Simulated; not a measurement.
**A series of single points on AlIr**

System: AlIr (Pm-3m, 2 atoms in the cell).
Method: Kohn-Sham DFT of a periodic cell, HSE06, built-in PAW, no spin polarisation.

The 6 runs differ only in the geometry, by an even scaling of the cell at fixed fractional positions. The structure derives from a Materials Project entry.

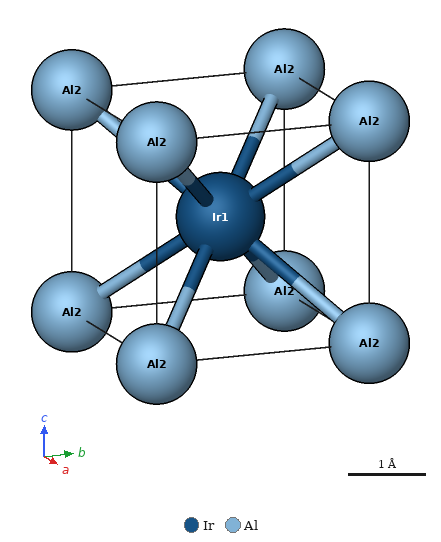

Figure 1. The structure of run 4 (ball-and-stick view of the cell of the calculation, seen slightly off an axis; atoms are numbered from 1 in the order of the input).

**Input of run 4**
```yaml
crystal:
  lattice:
    - [2.99455485, 0.0, 0.0]
    - [0.0, 2.99455485, 0.0]
    - [0.0, 0.0, 2.99455485]
  atoms:
    - { symbol: Ir, position: [0.5, 0.5, 0.5] }
    - { symbol: Al, position: [0.0, 0.0, 0.0] }
hamiltonian:
  xc: hse06
  pseudopotentials: { kind: paw }
kpoints:
  mp_grid: { grid: [6, 6, 6] }
scf:
  occupations: { method: fermi_dirac, width: 0.05 }
output:
  forces: true
  stress: true
  eigenvalues: true
```

Lattice vectors (Å) and fractional positions of run 4:
```
   2.994555    0.000000    0.000000
   0.000000    2.994555    0.000000
   0.000000    0.000000    2.994555
Ir  0.500000  0.500000  0.500000
Al  0.000000  0.000000  0.000000
```

Run 5 differs from it as follows:
```diff
-    - [2.99455485, 0.0, 0.0]
-    - [0.0, 2.99455485, 0.0]
-    - [0.0, 0.0, 2.99455485]
+    - [3.0339614065, 0.0, 0.0]
+    - [0.0, 3.0339614065, 0.0]
+    - [0.0, 0.0, 3.0339614065]
```

**Results, with one run withheld**

| run | volume per atom (Å³) | free energy per atom, from the lowest run given (meV) | pressure (GPa) |
| --- | --- | --- | --- |
| 1 | 12.621 | 31.92 | 15.61 |
| 2 | 12.890 | 11.32 | 9.10 |
| 3 | 13.158 | 1.04 | 3.28 |
| 4 | 13.427 | 0.00 | −1.94 |
| 5 | 13.964 | ? | ? |
| 6 | 14.232 | 43.12 | −14.51 |

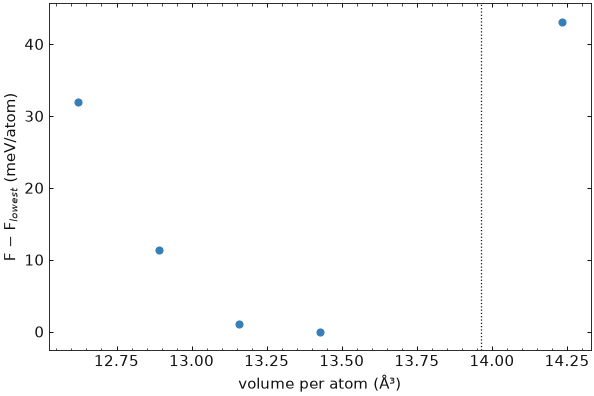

Figure 2. Free energy per atom of the runs given; the dotted line marks run 5.

Fit the runs given and predict run 5.

A cubic polynomial in V^(−2/3) (the Birch–Murnaghan form), fitted to the 5 runs given, misses them by at most 0.01 meV per atom. With x = V^(−2/3) − 0.17862 Å⁻², it reads F = −0.27051 + 1044.1 x + 7.5572e+05 x² + 8.6222e+05 x³ (meV per atom). At run 5 it gives 21.86 meV per atom, and the run itself gives 21.88. The slope of the fit gives a pressure −dF/dV of −10.80 GPa there, and the run prints −10.78 GPa. The fit has its minimum at 13.324 Å³ per atom, where V d²F/dV² gives 255 GPa: the bulk modulus at this level, since symmetry fixes the shape and the positions.

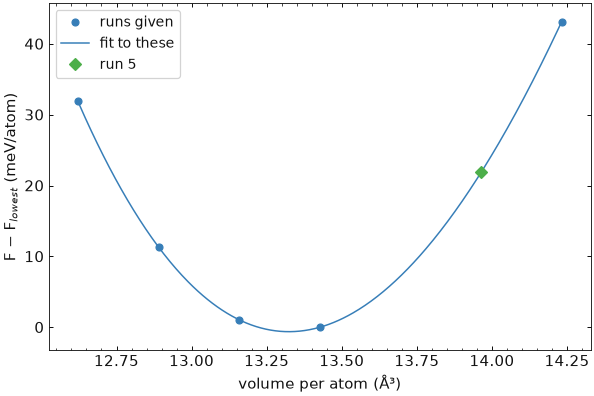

Figure 3. The fit and the withheld run.

**Output, shortened to warnings, some set-up lines, iterations and results (run 5)**
```
Warning: output.stress: scf.convergence.dr2_threshold = 1e-7 eV (the SCF's general default) is looser than the 2e-10 eV advised for a printed stress (1e-10 eV for each atom of the cell: 2). What an SCF threshold leaves in a stress goes as its square root, and in the free energy as the threshold itself, and one threshold admits the most on a small cell: of the crystals measured, under no hybrid …
Warning: output.stress: scf.exx.energy_threshold = 1e-6 eV is looser than the 2e-8 eV advised for a stress under a hybrid functional (1e-8 eV for each atom of the cell: 2). Every SCF of the exchange loop can meet its threshold on dr2 while the loop round them stops early: no threshold on dr2 bounds what that leaves in the stress. Set scf.exx.energy_threshold to 2e-8 eV or tighter. The threshold …
Basis set: ecut = 420 eV, 515 PW (Γ), exchange–correlation on 48×48×48 points (8 copies of the dense FFT grid, shifted against one another)
Symmetry: 48 space group operations
k-points: 20 of 216
Initial density: superposition of atomic densities (neutral atoms: chi_scale 0, normalization atom), corrected by the library's trained network
[...]
SCF iter   1: F=—  HF=-12474.610404 eV  |F-HF|=—  |Δ(HF+E_count)|=         —  Δρ=3.39e-3  dr2=1.89e-3  ethr=1.77e-3  ⟨swp⟩=6.2  Hψ=1151  notcnv=0
SCF iter   2: F=—  HF=-12474.610357 eV  |F-HF|=—  |Δ(HF+E_count)|=   4.69e-5  Δρ=1.22e-3  dr2=1.18e-4  ethr=5.99e-7  ⟨swp⟩=2.8  Hψ=1165  notcnv=0
SCF iter   3: F=—  HF=-12474.610471 eV  |F-HF|=—  |Δ(HF+E_count)|=   1.13e-4  Δρ=3.57e-4  dr2=8.69e-6  ethr=5.89e-7  ⟨swp⟩=2.6  Hψ=503  notcnv=0
SCF iter   4: F=—  HF=-12474.610487 eV  |F-HF|=—  |Δ(HF+E_count)|=   1.65e-5  Δρ=2.46e-5  dr2=4.97e-8  ethr=4.35e-8  ⟨swp⟩=3.6  Hψ=570  notcnv=0
SCF iter   5: F=—  HF=-12474.610487 eV  |F-HF|=—  |Δ(HF+E_count)|=   8.12e-8  Δρ=2.90e-6  dr2=1.91e-9  ethr=2.49e-10  ⟨swp⟩=3.5  Hψ=675  notcnv=0
[... 10 lines ...]
SCF iter   1: F=—  HF=-12477.012459 eV  |F-HF|=—  |Δ(HF+E_count)|=         —  Δρ=1.19e-4  dr2=2.04e-6  ethr=8.67e-7  ⟨swp⟩=3.3  Hψ=718  notcnv=0
SCF iter   2: F=—  HF=-12477.012458 eV  |F-HF|=—  |Δ(HF+E_count)|=   4.90e-7  Δρ=2.53e-5  dr2=1.22e-7  ethr=9.55e-9  ⟨swp⟩=3.1  Hψ=571  notcnv=0
SCF iter   3: F=—  HF=-12477.012459 eV  |F-HF|=—  |Δ(HF+E_count)|=   4.31e-7  Δρ=9.91e-6  dr2=1.62e-8  ethr=1.54e-10  ⟨swp⟩=4.1  Hψ=823  notcnv=0
SCF iter   4: F=-12477.012459 eV  HF=-12477.012459 eV  |F-HF|=5.13e-10  |Δ(HF+E_count)|=   4.34e-9  Δρ=1.57e-6  dr2=3.31e-9  ethr=6.29e-11  ⟨swp⟩=3.0  Hψ=582  notcnv=0
SCF 3 converged in 4 iterations: F = -12477.012459 eV  dr2 = 3.31e-9
  Residual-converged pass: ⟨swp⟩=2.8  Hψ=512  notcnv=0  max |occ|·‖R‖ = 2.3e-6 eV (tolerance 2.4e-6 eV)  dr2=3.35e-9  dr2_onsite=4.60e-11  max |Δocc| = 4.1e-12
hybrid outer 2: dexx = +7.290e-7 eV, tail = 2.60e-8 eV, Δε = 3.39e-3 eV (about 1.02e-4 eV left of the loop's levels)
hybrid SCF converged: 2 outer / 11 inner (+6 warm-up), last move |dexx| = 7.29e-7 eV, tail = 2.60e-8 eV
Stability not checked: this state was not tested for a lower state beside it, because the functional holds exact exchange (a hybrid, or Hartree-Fock), whose exchange loop this test does not read (fock_operator; see scf.lower_state_search)
Free energy (F): -12477.012459 eV
Frozen-core exchange: fock
Harris-Foulkes:  -12477.012459 eV  (|F-HF|=5.13e-10)
Internal energy: -12477.009260 eV  (E = F + TS)
E sigma→0 (E₀):  -12477.010859 eV
Entropy (-TS):   -0.003199 eV (-1.600 meV/atom)
Fermi energy:    18.044160 eV
--- Per-component energies (eV) ---
  E_band       = -214.278449
  E_kinetic    = 650.440419
  E_local      = -1672.039640  (includes V_loc(G=0)·N_el)
  E_nonlocal   = 82.976436
  E_hartree    = 666.636783
  E_xc         = -247.294840
  E_vxc        = -263.032864  (∫ρ·V_xc dr)
  E_exx        = -61.304698  (= α·E_x^exact, valence–valence)
  E_paw        = -9693.595623  (= ΣΔE_a)
  E_vpaw       = -223.286091  (= ΣTr[D̂ρ^β])
  E_aug_tail   = 0.000060  (compensation charges beyond the density's cutoff)
  E_ewald      = -2200.582663
  E_core_change = -2.245494  (= ΣΔE_core)
  E_smearing   = -0.003199  (= −TS)
  E_closure    = 0.000001  (closes the sum)
  Σ components = -12477.012459   (vs F -12477.012459, Δ=0.00e0)
--- Forces (eV/Å), atoms counted from 1 ---
  atom   1  Ir     0.00000000     0.00000000    -0.00000000
  atom   2  Al     0.00000000     0.00000000    -0.00000000
  max |Σ_I F_I| component: 5.05e-29 eV/Å
--- Stress (GPa, compression-positive) ---
      -10.778093      -0.000000       0.000000
        0.000000     -10.778093       0.000000
        0.000000       0.000000     -10.778093
  P = ⅓ Tr σ = -10.7781 GPa (-107.781 kbar)
```

The program warns: the exchange loop's threshold is looser than advised for the stress; the SCF threshold is looser than advised for the printed stress. Spin–orbit coupling is left out, which matters for Ir.

Timing: 6 timed runs behind this (HSE06 single point; inputs of 2 atoms) took 13 to 19 s of wall time each (median 16 s), on one NVIDIA H100 GPU, with 2 threads of AMD EPYC 7R13 (Zen 3). The hosts were shared, so the times are rough. The program was a development build.
